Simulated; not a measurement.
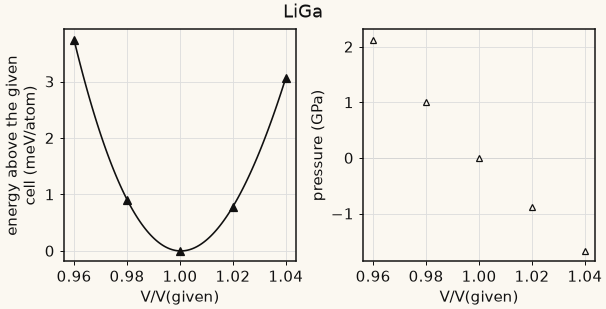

The plot gives the computed energy above the given cell and pressure against V/V(given) for LiGa, space group Fd-3m (No. 227).

The given structure:
```
Li Ga
1.0
     0.00000    3.07600    3.07600
     3.07600    0.00000    3.07600
     3.07600    3.07600    0.00000
Li Ga
2 2
Cartesian
  0.0000 0.0000 0.0000
  1.5380 1.5380 1.5380
  3.0760 3.0760 3.0760
  4.6140 4.6140 4.6140
```

How it was computed, with an electronic-structure code: plane-wave density functional theory, PAW datasets, Gaussian smearing 0.05 eV: equation of state, the given cell scaled in volume with shape and atoms relaxed at each volume (as far as symmetry leaves them free); third-order Birch-Murnaghan fit. Level: PBEsol, no spin polarisation.

- PAW set: soft_2
- wave cutoff: 420 eV
- k mesh: 8×8×8
- symmetry use: detected

V(given) is 14.55 Å³/atom.

Tabulate the plotted points.

```json
{"V/V(given)": "0.96", "energy above the given cell (meV/atom)": "3.74", "pressure (GPa)": "2.124"}
{"V/V(given)": "0.98", "energy above the given cell (meV/atom)": "0.91", "pressure (GPa)": "1.000"}
{"V/V(given)": "1.00", "energy above the given cell (meV/atom)": "0.00", "pressure (GPa)": "0.002"}
{"V/V(given)": "1.02", "energy above the given cell (meV/atom)": "0.78", "pressure (GPa)": "-0.878"}
{"V/V(given)": "1.04", "energy above the given cell (meV/atom)": "3.07", "pressure (GPa)": "-1.672"}
```

Timing: 5 of the runs behind this (PBEsol single point; inputs of 4 atoms) needed 1.2 to 5.2 s of wall time each (median 1.3 s), on 4 threads (processor not recorded). The program was a development build.
